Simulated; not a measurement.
Take the following structure.

```cif
data_structure
_symmetry_space_group_name_H-M 'P 1'
_symmetry_Int_Tables_number 1
_cell_length_a 3.7842
_cell_length_b 4.0910
_cell_length_c 4.3978
_cell_angle_alpha 90.000
_cell_angle_beta 90.000
_cell_angle_gamma 90.000
_cell_volume 68.08
loop_
_atom_site_label
_atom_site_type_symbol
_atom_site_fract_x
_atom_site_fract_y
_atom_site_fract_z
_atom_site_occupancy
Au1 Au 0.00000 0.00000 0.00000 1
Au2 Au 0.00000 0.50000 0.50000 1
Au3 Au 0.50000 0.00000 0.50000 1
Au4 Au 0.50000 0.50000 0.00000 1
```

Question: Summarise the structure in words.

Answer: The element is gold. Space group: Fmmm (No. 69). Lattice: face-centred orthorhombic. The cell holds four atoms. The neighbours of Au are twelve Au in a distorted cuboctahedral arrangement at 2.79 to 3.00 Å. The bonds build a three-dimensional framework.

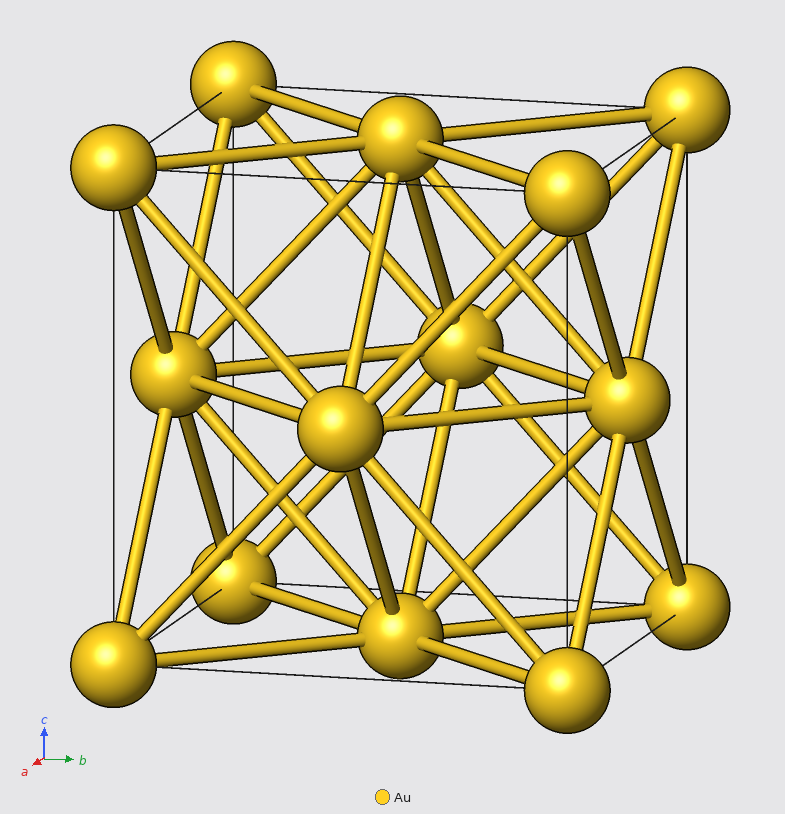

Crystal structure, ball-and-stick style, seen slightly off an axis. The lines enclose the conventional unit cell; boundary atoms appear with their images. Colours: gold yellow.

Its origin is a measured structure from the Crystallography Open Database. The cell was then strained or its atoms displaced on purpose. An electronic-structure calculation with the program was run on it.

At this level of theory the run's own cell isn't at rest (compressed, at 6 GPa), so its distances can differ from those at equilibrium, the more so the softer the solid.

Time and hardware: the r2SCAN single point behind this took 33 s of wall time on one thread of Intel Xeon Platinum 8488C (Sapphire Rapids), with a peak memory of 0.64 GiB. The command was `dft run input.yaml --threads 1 --pin off --max-ram 2560MiB --backend cpu --events-out ev --progress --plain --runs-dir out`. The host was shared with other jobs. The program was a development build.
